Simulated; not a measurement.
System: Au, space group Fm-3m (No. 225).

The given structure:
```
CELL_PARAMETERS angstrom
2.07904 -2.07904 0.00000
2.07904 0.00000 -2.07904
8.31616 8.31616 8.31616
ATOMIC_POSITIONS crystal
Au 0.66667 0.66667 0.08332
Au 0.00000 0.00000 0.91665
Au 0.33333 0.33333 0.24998
Au 0.66667 0.66667 0.58332
Au 0.00000 0.00000 0.41665
Au 0.33333 0.33333 0.74998
```

Calculation: rigid opening of a crystal across a plane by lengthening cell vector c along the normal, one cut a cell, unrelaxed, by plane-wave density functional theory with PAW datasets, free energies less that of the undisturbed cell; scalar-relativistic. Level: PBE, no spin polarisation.

```csv
setting,value
wave cutoff,420 eV
k mesh,23×23×4
occupations,Gaussian
smearing width,0.15 eV
k shift,"(0, 0, 0) (mesh steps)"
start,relaxed
height of the cut,0 (fraction of cell vector c)
```

What does the calculation give for the separation energy and traction against opening? The opening takes the values −0.30, −0.15, 0.00, 0.25, 0.50, 0.75, 1.00, 1.50, 2.00, 3.00, 4.50, 6.00 Å.

The energy levels off at about 1440 mJ/m², the work of separating the two rigid halves, or 718 mJ/m² for each new face on average. The energy rises on both sides of the starting structure, which is therefore the lowest of these points. The separation energy is 489.0 mJ/m² at opening −0.30 Å and 1435.2 mJ/m² at 6.00 Å; the lowest computed point is at opening 0.00 Å (0.0 mJ/m²), in a single well. The traction goes from −39.52 GPa at opening −0.30 Å to 0.00 GPa at 6.00 Å, not monotonically, with a high of 11.80 GPa at 0.50 Å.

```csv
opening (Å),separation energy (mJ/m²),traction (GPa)
-0.30,489.0,-39.52
-0.15,99.2,-14.57
0.00,0.0,-0.05
0.25,154.5,10.28
0.50,441.8,11.80
0.75,717.3,9.99
1.00,936.3,7.53
1.50,1209.6,3.74
2.00,1340.1,1.70
3.00,1418.4,0.27
4.50,1433.5,0.03
6.00,1435.2,0.00
```

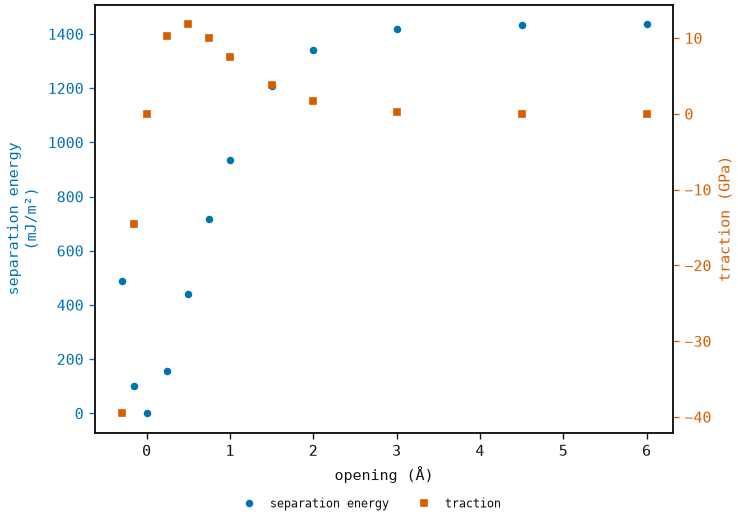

Cost: 12 of the runs behind this (PBE single point; inputs of 6 atoms) needed 17 to 63 s of wall time each (median 34 s), on 2 threads of Arm Neoverse V1 or Intel Xeon 6975P-C (Granite Rapids). Launch command: `dft run input.yaml --threads 2 --pin off --max-ram 5120MiB --backend cpu --events-out ev --progress --plain --runs-dir out`. The hosts were shared, so the times are rough. The program was a development build.
